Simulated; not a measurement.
## Mending a single-point calculation on HfRu

System: HfRu (Pm-3m, 2 atoms in the cell).
Method of the first run: DFT, PBE, all-electron LAPW.

The structure derives from an entry of the Crystallography Open Database. Text and figures count atoms from 1; the logs count them from 0 in places.

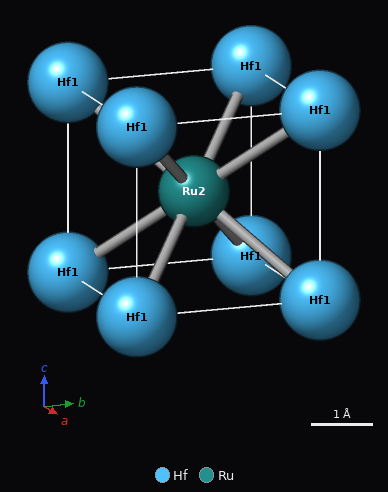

**Figure 1.** The structure as given in the input (ball-and-stick view of the cell of the calculation, seen slightly off an axis; atoms are numbered from 1 in the order of the input). Near neighbours in the crystal (not all of them lie inside the picture): Hf has 8 Ru at 2.80 Å; Ru has 8 Hf at 2.80 Å.

## Input file, the first run
```yaml
crystal:
  lattice:
    - [3.233, 0.0, 0.0]
    - [0.0, 3.233, 0.0]
    - [0.0, 0.0, 3.233]
  atoms:
    - { symbol: Hf, position: [0.0, 0.0, 0.0], spin: 0.05 }
    - { symbol: Ru, position: [0.5, 0.5, 0.5], spin: 0.05 }
magnetization:
  spin_polarized: true
  magnetic_field: 600
kpoints:
  mp_grid: { grid: [9, 9, 9] }
scf:
  occupations: { method: fermi_dirac, width: 0.3 }
  convergence: { dr2_threshold: 1.0e-10 }
  lower_state_search: "off"
  n_extra_bands: 0
  max_iter: 60
hamiltonian:
  xc: pbe
  pseudopotentials: { kind: all_electron, lapw: { basis_error: 0.001 } }
output:
  forces: true
  stress: true
  eigenvalues: false
```

Launched with:
```bash
dft run input.yaml --threads 1 --pin off --max-ram 3072MiB --backend cpu --events-out ev --progress --plain --runs-dir out
```

Hardware: 1 thread of Arm Neoverse V2, 24 GiB of memory available, shared host.

## Output (the first run)
```
Error: inconsistent input (scf.n_extra_bands): n_bands = 34 cannot host the net starting moment |Σ_I m_I| = 0.1000 μB: with N_el = 68 the majority spin channel must hold (N_el + |M|)/2 = 34.0500 electrons at no more than one per band — at least 35 bands (34 bands cap the reachable moment at 2·n_bands − N_el = 0.0000 μB); raise scf.n_extra_bands until at least 35 bands are solved (omitted, it auto-derives to 43)
```

Q: What should be changed in this input?

A: This input holds a deliberate fault: too few bands (`scf.n_extra_bands` and `scf.occupations`). Smearing needs empty bands above the Fermi level. The program refused the input: “inconsistent input (scf.n_extra_bands): n_bands = 34 cannot host the net starting moment |Σ_I m_I| = 0.1000 μB: with N_el = 68 the majority spin channel must hold (N_el + |M|)/2 = 34.0500 electrons at no more than one per band — at least 35 bands (34 bands cap the reachable moment at 2·n_bands − N_el = 0.0000 μB) …”

A run of the same system that converges differs from this input as follows (lines with − go, lines with + come):
```diff
-  occupations: { method: fermi_dirac, width: 0.3 }
+  occupations: { method: fermi_dirac, width: 0.08 }
-  n_extra_bands: 0
-  max_iter: 60
```

## Output, shortened to warnings, some set-up lines, iterations and results (the second run)
```
Basis set: ecut = 265.3182865879826 eV, 341 PW (Γ), exchange–correlation at level 2
Symmetry: 48 space group operations
k-points: 35 of 729
Initial density: superposition of atomic densities (chi_scale 0.1, normalization cell, long waves kept (reshape's long-wave potential 0.00 eV rms))
[...]
SCF iter   1: F=—  HF=-533547.718831 eV  |F-HF|=—  |Δ(HF+E_count)|=         —  Δρ=2.35e-2 (↑2.35e-2 ↓2.25e-2)  dr2=6.43e-1  dr2_m=4.67e-4  M=0.026 μB ∫|m|=0.027 μB  β_m=0.30  …
SCF iter   2: F=—  HF=-533547.173408 eV  |F-HF|=—  |Δ(HF+E_count)|=   5.45e-1  Δρ=1.63e-2 (↑1.62e-2 ↓1.63e-2)  dr2=6.50e-1  dr2_m=1.78e-4  M=0.030 μB ∫|m|=0.031 μB  β_m=0.30  …
SCF iter   3: F=—  HF=-533547.025353 eV  |F-HF|=—  |Δ(HF+E_count)|=   1.48e-1  Δρ=9.63e-3 (↑9.63e-3 ↓9.45e-3)  dr2=1.30e-1  dr2_m=1.60e-4  M=0.020 μB ∫|m|=0.020 μB  β_m=0.30  …
SCF iter   4: F=—  HF=-533546.970538 eV  |F-HF|=—  |Δ(HF+E_count)|=         —  Δρ=5.01e-3 (↑5.01e-3 ↓4.99e-3)  dr2=5.31e-2  dr2_m=8.77e-5  M=0.018 μB ∫|m|=0.018 μB  β_m=0.30  …
SCF iter   5: F=—  HF=-533546.966485 eV  |F-HF|=—  |Δ(HF+E_count)|=   4.05e-3  Δρ=3.12e-3 (↑3.12e-3 ↓3.04e-3)  dr2=1.71e-2  dr2_m=5.12e-5  M=0.016 μB ∫|m|=0.016 μB  β_m=0.30  …
[... 9 lines ...]
SCF iter  15: F=—  HF=-533546.967361 eV  |F-HF|=—  |Δ(HF+E_count)|=   5.82e-9  Δρ=1.33e-6 (↑1.28e-6 ↓1.33e-6)  dr2=1.30e-9  dr2_m=2.89e-11  M=0.014 μB ∫|m|=0.014 μB  β_m=0.84 …
SCF iter  16: F=—  HF=-533546.967361 eV  |F-HF|=—  |Δ(HF+E_count)|=  2.33e-10  Δρ=4.58e-7 (↑4.58e-7 ↓3.76e-7)  dr2=2.47e-10  dr2_m=1.67e-12  M=0.014 μB ∫|m|=0.014 μB  …
SCF iter  17: F=-533546.967361 eV  HF=-533546.967361 eV  |F-HF|=0.00e0  |Δ(HF+E_count)|=  1.16e-10  Δρ=9.82e-8 (↑9.82e-8 ↓7.25e-8)  dr2=8.35e-12  dr2_m=1.79e-13  M=0.014 μB …
SCF iter  18: F=-533546.967361 eV  HF=-533546.967361 eV  |F-HF|=2.33e-10  |Δ(HF+E_count)|=  9.31e-10  Δρ=2.25e-8 (↑1.35e-8 ↓2.25e-8)  dr2=3.26e-13  dr2_m=1.70e-14  M=0.014 μB …
SCF 1 converged in 18 iterations: F = -533546.967361 eV  dr2 = 3.26e-13
SCF converged after 18 iterations
Magnetization: 0.0138 μB (34.0069 up, 33.9931 down)
Absolute magnetization: 0.0139 μB (∫|ρ↑−ρ↓|)
Spin contamination: 0.0000 ħ² per cell (⟨S²⟩ above its minimum at these occupations)
Per-site moments (μB) at R_I (Å): [(0.005823938064004608, 1.4391785790069453), (0.004484868450155943, 1.3606815097069778)]
Free energy (F): -533546.967361 eV
Harris-Foulkes:  -533546.967361 eV  (|F-HF|=2.33e-10)
Internal energy: -533546.959019 eV  (E = F + TS)
E sigma→0 (E₀):  -533546.963190 eV
Entropy (-TS):   -0.008342 eV (-4.171 meV/atom)
Fermi energy:    23.876599 eV
--- Per-component energies (eV) ---
  E_band       = -6234.299026
  E_kinetic    = 584694.194985
  E_xc         = -12058.273724
  E_zeeman     = -0.000481  (= −μ_B·B·M)
  E_electrostatic = -1106182.879798  (all electrons and nuclei)
  E_smearing   = -0.008342  (= −TS)
  E_closure    = 0.000000  (closes the sum)
  E_atoms      = -533528.864920  (free atoms, spherical and without spin; not in F)
  Σ components = -533546.967361   (vs F -533546.967361, Δ=0.00e0)
  Basis errors (estimates in eV, not in F): energy 2.6e-4 per atom: plane waves 2.2e-4 (1.1e-4 summed), levels above the bands 1.8e-48, relativity 6.2e-8, radial functions 4.0e-5, core shells 6.1e-7; eigenvalues (radial functions only) 2.3e-6; not estimated: angular momenta, meshes, grids; target …
--- Forces (eV/Å), atoms counted from 1 ---
  atom   1  Hf     0.00000000    -0.00000000     0.00000000
  atom   2  Ru    -0.00000000     0.00000000     0.00000000
  max |Σ_I F_I| component: 7.89e-30 eV/Å
--- Stress (GPa, compression-positive) ---
        2.731113       0.000000       0.000000
        0.000000       2.731113       0.000000
        0.000000       0.000000       2.731113
  P = ⅓ Tr σ = 2.7311 GPa (27.311 kbar)
settings of this run that can trade accuracy for cost: output.eigenvalues: false. Do not mix this run's numbers with those of runs without the same settings; the input reference describes each key
```

## The two runs side by side

| quantity | the first run | the second run |
| --- | --- | --- |
| outcome | refused | converged |
| free energy per atom (eV) | – | −266773.4837 |
| net moment of the cell (μB) | – | 0.01 |
| absolute moment of the cell (μB) | – | 0.01 |
| pressure (GPa) | – | 2.73 |
| volume per atom (Å³) | – | 16.90 |
| largest force (eV/Å) | – | 0.000 |
| SCF iterations | – | 18 |
| irreducible k-points | – | 35 |
| plane waves at Γ | – | 341 |

Notes on the second run: Spin–orbit coupling is left out, which matters for Hf.
